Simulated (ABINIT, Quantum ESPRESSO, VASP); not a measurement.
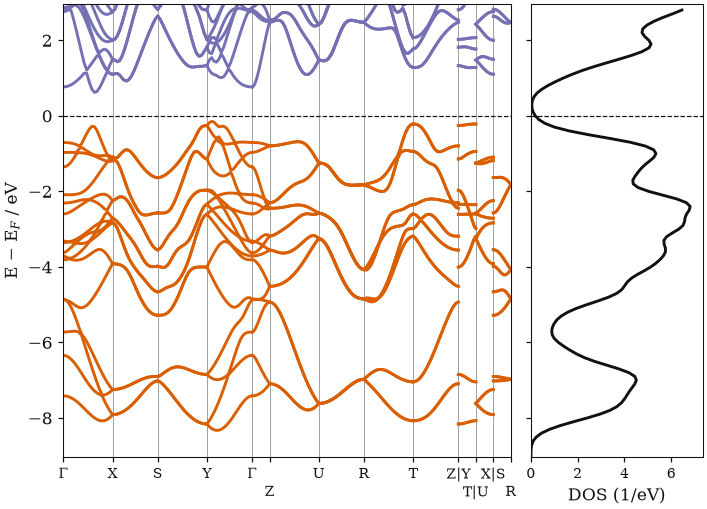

Band structure and density of states. Energies are counted from the Fermi level. The DOS curve is built from the levels of the k mesh with Gaussians 0.55 eV wide, which also blur the band edges; ripples of that width can come from the mesh.

**Which of these calculations gave it?**
A. SnS, space group Pnma (No. 62), 8 atoms in the cell (a = 11.20 Å, b = 3.99 Å, c = 4.33 Å, α = 90.00°, β = 90.00°, γ = 90.00°); PBE
B. CO₂, space group Cmce (No. 64), 6 atoms in the primitive cell (a = 3.56 Å, b = 3.56 Å, c = 6.59 Å, α = 90.00°, β = 90.00°, γ = 84.34°); PBEsol
C. CsCl-type NaCl, space group Pm-3m (No. 221), 2 atoms in the cell (cubic a = 3.502 Å); LDA

A. A semiconductor. The gap along this path is 0.77 eV and indirect, from the valence-band top between Y and Γ to the conduction-band bottom between Γ and X; the smallest direct gap is 0.91 eV, between Γ and X. At T the top valence band lies only 0.07 eV lower. The top valence band spans 1.7 eV and the lowest conduction band 2.0 eV. The direct gaps are 2.20 eV at X, 4.30 eV at R and 3.27 eV at Z. A primitive orthorhombic lattice: the path Γ–X–S–Y–Γ–Z–U–R–T–Z|Y–T|U–X|S–R runs through the special points of its Brillouin zone.

Level of theory: PBE, VASP PAW PBE potentials, release 64 (Sn_d, S), no spin polarisation, no spin-orbit coupling, 3×8×7 k mesh, 420 eV cutoff, Gaussian smearing of 0.02 eV; code VASP.

Spin-orbit coupling is left out, which matters for Sn. LDA, GGA and most meta-GGA functionals understate gaps. In reduced coordinates of the cell that was run, X is (0, 0.5, 0), S is (0, 0.5, 0.5), Y is (0, 0, 0.5), Z is (0.5, 0, 0), U is (0.5, 0.5, 0), R is (0.5, 0.5, 0.5) and T is (0.5, 0, 0.5).

Run times: PBEsol band structure in Quantum ESPRESSO (6 atoms), 32 s on 2 MPI ranks. The hosts were shared, so the times are rough.
